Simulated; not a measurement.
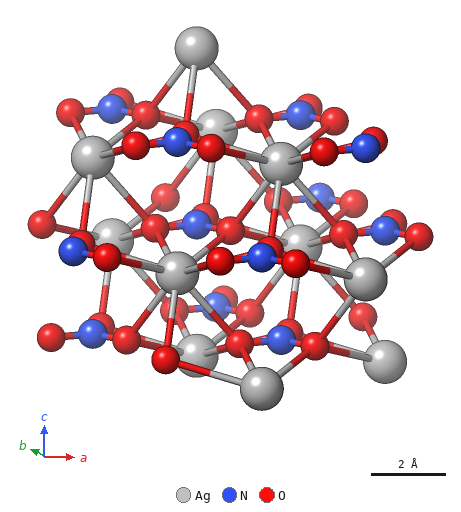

Starting structure of solid AgNO$_{3}$ (set up in R3m) (coarse preliminary run). A ball-and-stick model of the atoms within 5.8 Å of the atom that moves most (axes of the conventional cell (3 times the calculation's cell)), seen slightly off an axis. Lengths and directions refer to the drawn axes.

These are results of DFT PBE+D3(BJ), scalar-relativistic, plane waves, PAW, not measurements.

Input
```yaml
crystal:
  lattice:
    - [2.598, 1.4999559994, 2.83]
    - [-2.598, 1.4999559994, 2.83]
    - [0.0, -2.9999119987, 2.83]
  atoms:
    - { symbol: Ag, position: [0.0, 0.0, 0.0] }
    - { symbol: "N", position: [0.4269, 0.4269, 0.4269] }
    - { symbol: O, position: [0.5573, 0.1571, 0.5573] }
    - { symbol: O, position: [0.5573, 0.5573, 0.1571] }
    - { symbol: O, position: [0.1571, 0.5573, 0.5573] }
basis:
  ecutwfc: 420
kpoints:
  mp_grid: { grid: [6, 6, 6] }
hamiltonian:
  xc: pbe
  dispersion: d3bj
scf:
  occupations: { method: gaussian, width: 0.1 }
output:
  forces: true
  stress: true
  eigenvalues: true
relax:
  adjacent_minimum: "off"
  f_tol: 0.05
  max_steps: 80
  cell: { stress_tol: 0.5 }
```

Run as
```bash
dft run input.yaml --threads 1 --pin off --max-ram 2560MiB --backend cpu --events-out ev --progress --plain --runs-dir out
```

Where does the relaxation end?

Over 4 accepted moves (6 points after the start) the energy falls by 93.7 meV per atom. The largest force component goes from 5.1 to 0.01 eV/Å. Pressure: 13.05 GPa at the start and −0.21 GPa at the end. The line search rejected the trial step at point 2 of the run, counted from 0. At 1 point the geometry stayed and the basis and grid were re-selected for the new cell (energy shift of 1.4 meV per atom at most each time). The largest moves relative to the cell, 0.073 Å, are those of O3, O4 and O5. O3 goes roughly along [3 −3 −1]. Largest moves by element: O 0.073 Å, Ag 0.059 Å, N 0.019 Å. The volume changes by −2.6 %, with a = b 5.196 → 5.161 Å (−0.7 %), c 8.490 → 8.380 Å (−1.3 %). Near-neighbour distances that change, for instance: N2–O3 1.201 → 1.264 Å, Ag1–O3 2.726 → 2.680 Å, Ag1–O3 (another image) 2.736 → 2.717 Å. The space group stays R3m (No. 160).

After the run, drawn alike:

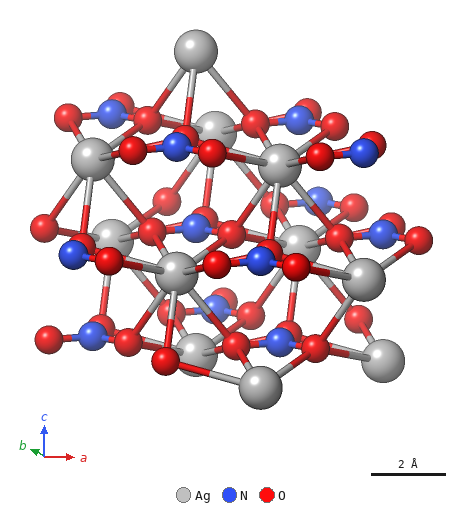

Timing: the PBE+D3(BJ) cell relaxation behind this (5 atoms in its input) took 12 s on one thread of AMD EPYC 9R45 (Zen 5), with a peak memory of 0.45 GiB. The host was shared, so the time is rough. The program was a development build.
